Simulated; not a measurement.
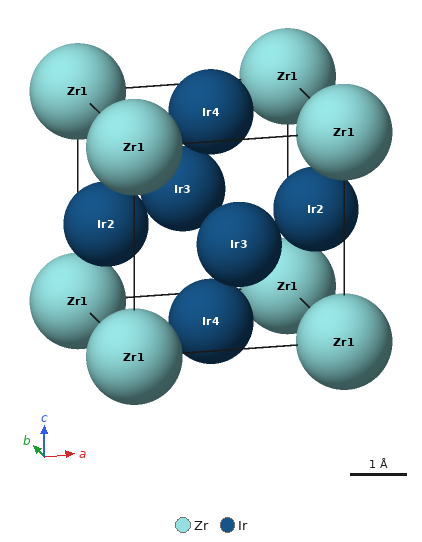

Fig. 1: The structure as given in the input (spheres-only view of the cell of the calculation, seen slightly off an axis; atoms are numbered from 1 in the order of the input).

**Band-structure calculation, with input and output: ZrIr3**

ZrIr3 (Pm-3m, 4 atoms in the cell), computed with DFT, PBE, PAW with the program's default frozen-core files, scalar-relativistic, no spin polarisation.

The structure derives from an entry of the Crystallography Open Database. It belongs to a series of runs on one base structure; here: PAW files in place of LAPW. Figures and captions count atoms from 1; the log counts them from 0 in places.

What the program printed:
```
Zr, Ir: output.efg is read without spin–orbit coupling, which moves field gradients at and beside such atoms by some per cent and up to a factor of two; PAW files take it under magnetization.noncollinear and magnetization.spin_orbit
Engine: dft, aarch64-unknown-linux-gnu
Pseudopotentials: kind: paw
Pseudopotential: Zr, paw, valence charge 12, recommended cutoff 420 eV (normal), Zr.paw
Pseudopotential: Ir, paw, valence charge 17, recommended cutoff 420 eV (normal), Ir.paw
Functional definition: PBE
  parameter kappa = 0.804
  parameter beta = 0.06672455060314922
  exchange = pbe_x(kappa = kappa, mu = beta*pi^2/3)
  correlation = pbe_c(beta = beta)
Crystal: 4 atoms, lattice volume = 61.163 Å³
Basis set: ecut = 420 eV, 1213 PW (Γ), exchange–correlation on 54×54×54 points (8 copies of the dense FFT grid, shifted against one another)
Bands: 38, of which v1, the nominal top of the filled ones, is band 32 counted from 1 (31 counted from 0)
Symmetry: 48 space group operations
Space group: Pm-3m (ITA 221), of the structure as read, at distance tolerance 3.9e-5 Å
k-points: 35 of 729
Non-local potential: Zr, projectors of the file, l = 0: 3, l = 1: 2, l = 2: 2, l = 3: 2
Non-local potential: Ir, projectors of the file, l = 0: 3, l = 1: 2, l = 2: 2, l = 3: 1
PAW form: soft (Blöchl's): semilocal exchange-correlation on the pseudo side does not see the compensation charge
PAW one-centre angular grid: Zr, 590 points (default); XC on 64 Gauss nodes
PAW one-centre angular grid: Ir, 590 points (default); XC on 64 Gauss nodes
Initial density: superposition of atomic densities (neutral atoms: chi_scale 0, normalization atom), corrected by the library's trained network
Initial wavefunctions: pseudopotential atomic-orbital guess
Functional: x = pbe(κ = 0.804, μ = 0.2195149727645171), c = pbe(β = 0.06672455060314922)
SCF iter   1: F=—  HF=-39992.678882 eV  |F-HF|=—  |Δ(HF+E_count)|=         —  Δρ=6.17e-3  dr2=1.68e-2  ethr=1.77e-3  ⟨swp⟩=5.7  Hψ=4306  notcnv=0
preconditioner: auto → Kerker (q_TF=auto, 2.742 Å⁻¹)  [metal: Δε(μ)=0.013 eV  Ē_g=9.720 eV  σ=0.030 eV  W_gap=0.11  n_scr=18 (ndim 8)  ℏωp=28.9 eV  f_vac=0.000  D(μ)=2.81/eV (n_scr^D=26)]
SCF iter   2: F=—  HF=-39992.679360 eV  |F-HF|=—  |Δ(HF+E_count)|=   4.78e-4  Δρ=3.06e-3  dr2=4.39e-3  ethr=2.66e-5  ⟨swp⟩=1.9  Hψ=1985  notcnv=0  defer=25
SCF iter   3: F=—  HF=-39992.679166 eV  |F-HF|=—  |Δ(HF+E_count)|=   1.94e-4  Δρ=3.55e-4  dr2=9.84e-5  ethr=6.96e-6  ⟨swp⟩=2.4  Hψ=1695  notcnv=0  defer=25
SCF iter   4: F=—  HF=-39992.679211 eV  |F-HF|=—  |Δ(HF+E_count)|=   4.55e-5  Δρ=7.72e-5  dr2=3.09e-6  ethr=1.56e-7  ⟨swp⟩=2.0  Hψ=1723  notcnv=0  defer=25
SCF iter   5: F=—  HF=-39992.679211 eV  |F-HF|=—  |Δ(HF+E_count)|=   5.31e-7  Δρ=1.71e-5  dr2=2.75e-7  ethr=4.90e-9  ⟨swp⟩=2.0  Hψ=1835  notcnv=0  defer=25
SCF iter   6: F=-39992.679211 eV  HF=-39992.679211 eV  |F-HF|=9.90e-10  |Δ(HF+E_count)|=   5.18e-8  Δρ=3.79e-6  dr2=6.77e-9  ethr=1.59e-10  ⟨swp⟩=10.9  Hψ=7887  notcnv=0
SCF 1 converged in 6 iterations: F = -39992.679211 eV  dr2 = 6.77e-9
  greatest PAW one-centre occupation: 1.000 electrons in one spin orbital (limit 2), on the Ir atom at site 3 (counted from 0), in its partial waves of l = 0
NSCF: frozen V_eff on 57 k-points
SCF converged after 6 iterations
Free energy (F): -39992.679211 eV
Harris-Foulkes:  -39992.679211 eV  (|F-HF|=9.90e-10)
Internal energy: -39992.671329 eV  (E = F + TS)
E sigma→0 (E₀):  -39992.675270 eV
Entropy (-TS):   -0.007882 eV (-1.971 meV/atom)
Fermi energy:    22.631903 eV
--- Per-component energies (eV) ---
  E_band       = -354.846549
  E_kinetic    = 2208.526150
  E_local      = -4040.585374  (includes V_loc(G=0)·N_el)
  E_nonlocal   = 297.211531
  E_hartree    = 1526.144411
  E_xc         = -969.166982
  E_vxc        = -1096.008866  (∫ρ·V_xc dr)
  E_paw        = -30624.254964  (= ΣΔE_a)
  E_vpaw       = -776.278215  (= ΣTr[D̂ρ^β])
  E_aug_tail   = 0.000211  (compensation charges beyond the density's cutoff)
  E_ewald      = -8390.546312
  E_smearing   = -0.007882  (= −TS)
  E_closure    = 0.000000  (closes the sum)
  Σ components = -39992.679211   (vs F -39992.679211, Δ=0.00e0)
--- Forces (eV/Å), atoms counted from 1 ---
  atom   1  Zr    -0.00000000    -0.00000000    -0.00000000
  atom   2  Ir     0.00000000    -0.00000000    -0.00000000
  atom   3  Ir     0.00000000    -0.00000000    -0.00000000
  atom   4  Ir     0.00000000     0.00000000     0.00000000
  max |Σ_I F_I| component: 1.20e-28 eV/Å
--- Stress (GPa, compression-positive) ---
        7.936794       0.000000       0.000000
       -0.000000       7.936794       0.000000
        0.000000       0.000000       7.936794
  P = ⅓ Tr σ = 7.9368 GPa (79.368 kbar)
--- PAW observables at the nuclei: V_zz in 10²¹ V/m², potentials from the cell's mean, atoms counted from 1 ---
  atom   1  Zr V_zz =    +0.000000   η = 0.0000   by run symmetry: forbidden
            electrostatic potential = -5940.974378 V   contact ρ = 490534.858861 e/Å³
  atom   2  Ir V_zz =    -3.396961   η = 0.0000   by run symmetry: allowed
            electrostatic potential = -15794.783695 V   contact ρ = 11166175.729009 e/Å³
  atom   3  Ir V_zz =    -3.396961   η = 0.0000   by run symmetry: allowed
            electrostatic potential = -15794.783695 V   contact ρ = 11166175.729009 e/Å³
  atom   4  Ir V_zz =    -3.396961   η = 0.0000   by run symmetry: allowed
            electrostatic potential = -15794.783695 V   contact ρ = 11166175.729009 e/Å³
--- Band table (eV; the first three rows and the last of 35) ---
  k-point 0: bands = ["-69.2631", "-69.2170", "-69.2170", "-26.3484", "-26.3484", "-26.3484", "-26.0782", "-26.0782", "-26.0782", "-25.9410", "-25.9410", "-25.9410", "-25.4556", "-3.5621", "-3.5621", "-3.5621", "13.5813", "16.3379", "16.3379", "16.5490", "16.9453", "16.9453", "16.9453", "20.3632", "20.3632", "20.3632", "22.6266", "22.6266", "23.9508", "24.5355", "24.5355", "24.5355", "25.6983", "25.6983", "25.6983", "27.0305", "27.0305", "28.6483"]
  k-point 1: bands = ["-69.2618", "-69.2182", "-69.2170", "-26.3414", "-26.3414", "-26.3412", "-26.0802", "-26.0802", "-26.0788", "-25.9620", "-25.9460", "-25.9460", "-25.4419", "-3.5793", "-3.5652", "-3.5652", "13.7605", "16.4428", "16.4838", "16.6635", "17.0159", "17.0687", "17.0687", "20.2364", "20.4474", "20.4474", "22.4684", "22.6472", "23.6671", "23.6671", "23.7681", "24.5361", "24.7998", "26.0804", "26.0804", "26.8992", "27.1271", "28.6227"]
  k-point 2: bands = ["-69.2583", "-69.2217", "-69.2170", "-26.3223", "-26.3223", "-26.3197", "-26.0869", "-26.0869", "-26.0804", "-26.0150", "-25.9589", "-25.9589", "-25.4105", "-3.6227", "-3.5731", "-3.5731", "14.2760", "16.7013", "16.9008", "16.9926", "17.2203", "17.4339", "17.4339", "19.8932", "20.6717", "20.6717", "22.0282", "22.3909", "22.3909", "22.6643", "23.1985", "23.2593", "24.5376", "25.7713", "25.7713", "26.5693", "26.8088", "28.5652"]
  k-point 34: bands = ["-69.2331", "-69.2317", "-69.2317", "-26.4833", "-26.2957", "-26.2878", "-26.2878", "-25.9826", "-25.9826", "-25.9421", "-25.9421", "-25.9413", "-25.4384", "-3.6222", "-3.6162", "-3.6162", "16.0838", "16.1717", "16.1717", "17.2217", "19.5169", "19.5169", "19.6539", "20.1656", "20.3523", "20.3523", "20.9388", "20.9388", "22.1000", "22.9135", "22.9135", "23.5004", "24.0111", "24.6529", "24.6529", "26.3059", "26.3059", "26.7304"]
--- Löwdin populations: 4 sites ---
  site symbol       q [e]
     0     Zr     12.0695
     1     Ir     16.7829
     2     Ir     16.7829
     3     Ir     16.7829
  spilling = 0.009234 (of n_electrons = 63.000000)
--- Bader charges: 4 sites ---
  site symbol  charge [e]  shift [e]
     0     Zr      1.7293     0.0014
     1     Ir     -0.5764     0.0005
     2     Ir     -0.5764     0.0005
     3     Ir     -0.5764     0.0005
  estimated error of the sums over rays = 2.3e-4 e
```

File bader_charges.tsv:
```
# site	symbol	x_ang	y_ang	z_ang	partial_charge_e	electrons	volume_ang3	relative_density_drop	shared_charge_e	partial_wave_shift_e
# quadrature_error_electrons = 2.3e-4
0	Zr	0.0000	0.0000	0.0000	1.72931	38.27069	11.01	-	1.72931	0.00138
1	Ir	0.0000	1.9700	1.9700	-0.57643	77.57643	16.72	-	-0.57643	0.00046
2	Ir	1.9700	0.0000	1.9700	-0.57644	77.57644	16.72	-	-0.57644	0.00046
3	Ir	1.9700	1.9700	0.0000	-0.57644	77.57644	16.72	-	-0.57644	0.00046
```

File dos.tsv:
```
# E-E_F[eV]	g_bin_mean(E)[states/eV]	N(E)
# format = dft-dos/2
# fermi_ev = 22.631903
# fermi_mp_grid = 9 9 9
# fermi_mp_shift = 0 0 0
# tetrahedron_fermi_ev = 22.632208
# g_bin_mean(E): the states in a bin one row spacing wide, centred on E, divided by that spacing. States that the method places at a single energy (under output.dos.method: tetrahedron, those of a tetrahedron whose four corners have one energy) are counted whole in the row whose bin holds that energy (on the edge of two bins, in the lower row). The sum of g_bin_mean over a run of rows, times the row spacing, is the number of states from half a spacing under the first of them to half a spacing over the last (a plain sum, not the trapezoid rule).
-14.000000	0.000000e0	3.200000e1
-13.800000	0.000000e0	3.200000e1
-13.600000	0.000000e0	3.200000e1
-13.400000	0.000000e0	3.200000e1
-13.200000	0.000000e0	3.200000e1
-13.000000	0.000000e0	3.200000e1
-12.800000	0.000000e0	3.200000e1
-12.600000	0.000000e0	3.200000e1
-12.400000	0.000000e0	3.200000e1
-12.200000	0.000000e0	3.200000e1
-12.000000	0.000000e0	3.200000e1
-11.800000	0.000000e0	3.200000e1
-11.600000	0.000000e0	3.200000e1
-11.400000	0.000000e0	3.200000e1
-11.200000	0.000000e0	3.200000e1
-11.000000	0.000000e0	3.200000e1
-10.800000	0.000000e0	3.200000e1
-10.600000	0.000000e0	3.200000e1
-10.400000	0.000000e0	3.200000e1
-10.200000	0.000000e0	3.200000e1
-10.000000	0.000000e0	3.200000e1
-9.800000	0.000000e0	3.200000e1
-9.600000	0.000000e0	3.200000e1
-9.400000	0.000000e0	3.200000e1
-9.200000	0.000000e0	3.200000e1
-9.000000	1.112116e-2	3.200008e1
-8.800000	9.857011e-2	3.200986e1
-8.600000	1.416606e-1	3.203525e1
-8.400000	1.943316e-1	3.206814e1
-8.200000	2.393644e-1	3.211244e1
-8.000000	2.764784e-1	3.216355e1
-7.800000	3.208113e-1	3.222327e1
-7.600000	3.737897e-1	3.229228e1
-7.400000	4.403399e-1	3.237353e1
-7.200000	5.138199e-1	3.246875e1
-7.000000	6.025970e-1	3.257949e1
-6.800000	7.776050e-1	3.271241e1
-6.600000	1.159934e0	3.290698e1
-6.400000	2.211741e0	3.323879e1
-6.200000	1.917101e0	3.368093e1
-6.000000	1.757365e0	3.402762e1
-5.800000	2.190334e0	3.441373e1
-5.600000	3.524352e0	3.492848e1
-5.400000	5.667363e0	3.586509e1
-5.200000	5.578766e0	3.705810e1
-5.000000	5.381754e0	3.814122e1
-4.800000	5.616096e0	3.921855e1
-4.600000	5.568263e0	4.036677e1
-4.400000	4.269591e0	4.137104e1
-4.200000	3.252344e0	4.210832e1
-4.000000	3.737076e0	4.273904e1
-3.800000	5.442589e0	4.374132e1
-3.600000	4.135385e0	4.465620e1
-3.400000	4.178785e0	4.550192e1
-3.200000	4.741251e0	4.637363e1
-3.000000	5.216020e0	4.738081e1
-2.800000	5.670182e0	4.855502e1
-2.600000	4.642336e0	4.950493e1
-2.400000	4.227948e0	5.039830e1
-2.200000	6.918622e0	5.137053e1
-2.000000	9.348842e0	5.313268e1
-1.800000	4.634258e0	5.458348e1
-1.600000	4.952282e0	5.548689e1
-1.400000	5.118930e0	5.648657e1
-1.200000	5.822846e0	5.755477e1
-1.000000	6.036509e0	5.885531e1
-0.800000	4.280322e0	5.981231e1
-0.600000	3.874347e0	6.065321e1
-0.400000	4.437867e0	6.141351e1
-0.200000	3.962623e0	6.233774e1
0.000000	2.797220e0	6.299912e1
0.200000	2.018003e0	6.346821e1
0.400000	1.555224e0	6.381361e1
0.600000	1.547503e0	6.412173e1
0.800000	1.627464e0	6.442525e1
1.000000	2.116164e0	6.480903e1
1.200000	2.236804e0	6.525163e1
1.400000	1.350143e0	6.562875e1
1.600000	7.154427e-1	6.582627e1
1.800000	4.393592e-1	6.593461e1
2.000000	5.242255e-1	6.600684e1
2.200000	1.005419e0	6.616219e1
2.400000	3.090732e0	6.648056e1
2.600000	6.610837e0	6.753644e1
2.800000	5.959256e0	6.882603e1
3.000000	3.400951e0	6.971947e1
3.200000	6.217552e0	7.057726e1
3.400000	6.916830e0	7.208340e1
3.600000	3.496726e0	7.316475e1
3.800000	1.710006e0	7.360073e1
4.000000	1.479551e0	7.390693e1
4.200000	1.630362e0	7.421356e1
4.400000	1.723589e0	7.455312e1
4.600000	1.438228e0	7.488216e1
4.800000	1.218483e0	7.514302e1
5.000000	9.486224e-1	7.535448e1
5.200000	9.139634e-1	7.553924e1
5.400000	9.146510e-1	7.572937e1
5.600000	5.092900e-1	7.587015e1
5.800000	2.935820e-1	7.595008e1
6.000000	1.107149e-1	7.599068e1
6.200000	1.617281e-2	7.599841e1
6.400000	2.416465e-3	7.599993e1
6.600000	4.222542e-8	7.600000e1
6.800000	0.000000e0	7.600000e1
7.000000	0.000000e0	7.600000e1
7.200000	0.000000e0	7.600000e1
7.400000	0.000000e0	7.600000e1
7.600000	0.000000e0	7.600000e1
7.800000	0.000000e0	7.600000e1
8.000000	0.000000e0	7.600000e1
```

File rho_z.tsv:
```
# z_ang	rho[e/angstrom^3]
# format = dft-planar-average/11
# lattice	3.940000000	0.000000000	0.000000000
# lattice	0.000000000	3.940000000	0.000000000
# lattice	0.000000000	0.000000000	3.940000000
# sites	4
# site	40	0.000000000	0.000000000	0.000000000
# site	77	0.000000000	1.970000000	1.970000000
# site	77	1.970000000	0.000000000	1.970000000
# site	77	1.970000000	1.970000000	0.000000000
0.000000	1.499251e0
0.145926	1.443496e0
0.291852	1.278511e0
0.437778	1.028404e0
0.583704	7.590262e-1
0.729630	5.492952e-1
0.875556	4.425956e-1
1.021481	4.345934e-1
1.167407	5.216682e-1
1.313333	7.285730e-1
1.459259	1.047456e0
1.605185	1.401958e0
1.751111	1.686031e0
1.897037	1.834236e0
2.042963	1.834236e0
2.188889	1.686031e0
2.334815	1.401958e0
2.480741	1.047456e0
2.626667	7.285730e-1
2.772593	5.216682e-1
2.918519	4.345934e-1
3.064444	4.425956e-1
3.210370	5.492952e-1
3.356296	7.590262e-1
3.502222	1.028404e0
3.648148	1.278511e0
3.794074	1.443496e0
```

File v_z.tsv:
```
# z_ang	v_es[eV]	v_tot[eV]
# format = dft-planar-average/11
# xc	pbe
# density_cutoff_ev	1680
# datasets	Zr=:simpson_from_first_knot:soft	Ir=:simpson_from_first_knot:soft
# lattice	3.940000000	0.000000000	0.000000000
# lattice	0.000000000	3.940000000	0.000000000
# lattice	0.000000000	0.000000000	3.940000000
# sites	4
# site	40	0.000000000	0.000000000	0.000000000
# site	77	0.000000000	1.970000000	1.970000000
# site	77	1.970000000	0.000000000	1.970000000
# site	77	1.970000000	1.970000000	0.000000000
0.000000	2.826155e0	-1.236904e1
0.145926	3.545235e0	-1.150017e1
0.291852	5.603509e0	-8.988885e0
0.437778	8.707794e0	-5.175727e0
0.583704	1.235940e1	-6.966437e-1
0.729630	1.580621e1	3.500096e0
0.875556	1.817910e1	6.351556e0
1.021481	1.875987e1	6.972599e0
1.167407	1.733153e1	5.085836e0
1.313333	1.442199e1	1.353299e0
1.459259	1.092007e1	-3.121822e0
1.605185	7.623737e0	-7.326412e0
1.751111	5.089828e0	-1.051975e1
1.897037	3.706922e0	-1.223029e1
2.042963	3.706922e0	-1.223029e1
2.188889	5.089828e0	-1.051975e1
2.334815	7.623737e0	-7.326412e0
2.480741	1.092007e1	-3.121822e0
2.626667	1.442199e1	1.353299e0
2.772593	1.733153e1	5.085836e0
2.918519	1.875987e1	6.972599e0
3.064444	1.817910e1	6.351556e0
3.210370	1.580621e1	3.500096e0
3.356296	1.235940e1	-6.966437e-1
3.502222	8.707794e0	-5.175727e0
3.648148	5.603509e0	-8.988885e0
3.794074	3.545235e0	-1.150017e1
```

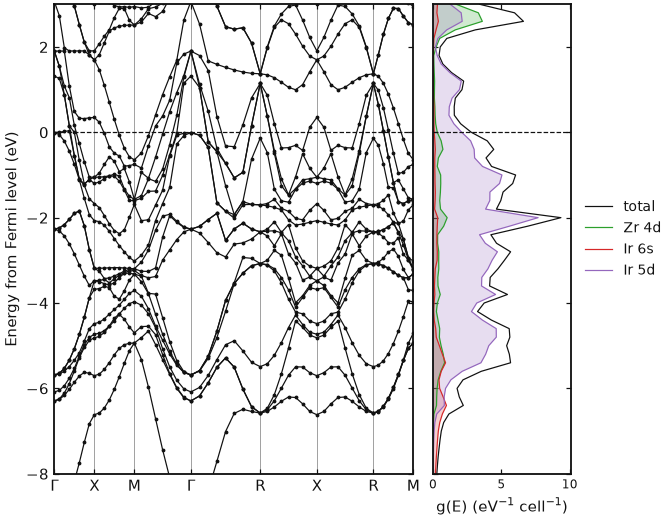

Fig. 2: Band structure along Γ–X–M–Γ–R–X–R–M and density of states (projected on Löwdin-orthogonalised atomic shells), with energies from the Fermi level. Bands cross the Fermi level: a metal at this level of theory.

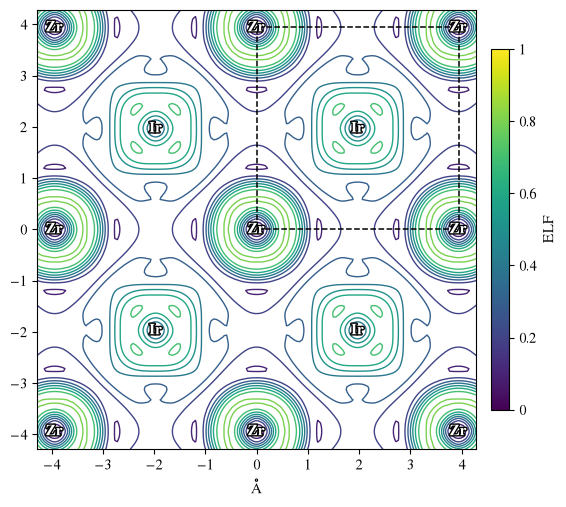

Fig. 3: ELF on the (001) plane of the conventional cell. The section cuts through Zr and Ir sites. Zr–Ir (2.79 Å): the ELF is about 0.30 at the midpoint (no shared electron pair). The strong features right at Zr and Ir lie inside the PAW spheres (semicore, d or f shells) and say nothing about bonding. In a PAW calculation such maps are meaningful between the atoms, not at the nuclei.

The run was set up as follows.

The input:
```yaml
crystal:
  lattice:
    - [3.94, 0.0, 0.0]
    - [0.0, 3.94, 0.0]
    - [0.0, 0.0, 3.94]
  atoms:
    - { symbol: Zr, position: [0.0, 0.0, 0.0] }
    - { symbol: Ir, position: [0.0, 0.5, 0.5] }
    - { symbol: Ir, position: [0.5, 0.0, 0.5] }
    - { symbol: Ir, position: [0.5, 0.5, 0.0] }
kpoints:
  mp_grid: { grid: [9, 9, 9] }
  band_path:
    path:
      - [0.0, 0.0, 0.0]
      - [0.0, 0.5, 0.0]
      - [0.5, 0.5, 0.0]
      - [0.0, 0.0, 0.0]
      - [0.5, 0.5, 0.5]
      - [0.0, 0.5, 0.0]
      - [0.5, 0.5, 0.5]
      - [0.5, 0.5, 0.0]
    npoints: 8
scf:
  occupations: { method: fermi_dirac, width: 0.03 }
hamiltonian:
  xc: pbe
  pseudopotentials: { kind: paw }
output:
  forces: true
  stress: true
  eigenvalues: true
  efg: { contact_densities: true }
  populations: true
  bader: true
  dos: { projected: true, de: 0.2, e_range: [-14, 8] }
  write_density: true
  write_potential: true
  elf: true
  volumetric_format: npy
```

Launched with:
```bash
dft run input.yaml --threads 1 --pin off --max-ram 3072MiB --backend cpu --events-out ev --progress --plain --runs-dir out
```

Summary:

| quantity | value |
| --- | --- |
| outcome | converged |
| space group (tolerance 0.01 Å) | Pm-3m (221) |
| electrons treated | 63 |
| free energy | −39992.6792 eV |
| Fermi energy | 22.632 eV |
| pressure | 7.94 GPa |
| field gradient V_zz (10²¹ V/m²) | Zr 0.0000, Ir −3.40, Ir −3.40, Ir −3.40 |
| electronic character | metal |
| largest force (length of the vector) | under 0.001 eV/Å |
| hardware | 1 thread of an Arm (aarch64) CPU, shared host |
| wall time | 32 s |
| peak memory | 0.45 GiB |

Remarks:

The program warns: the field gradients leave out spin–orbit coupling. Spin–orbit coupling is left out, which matters for Ir. The cell is under a pressure of 7.9 GPa at this level, so it is not at its equilibrium volume.
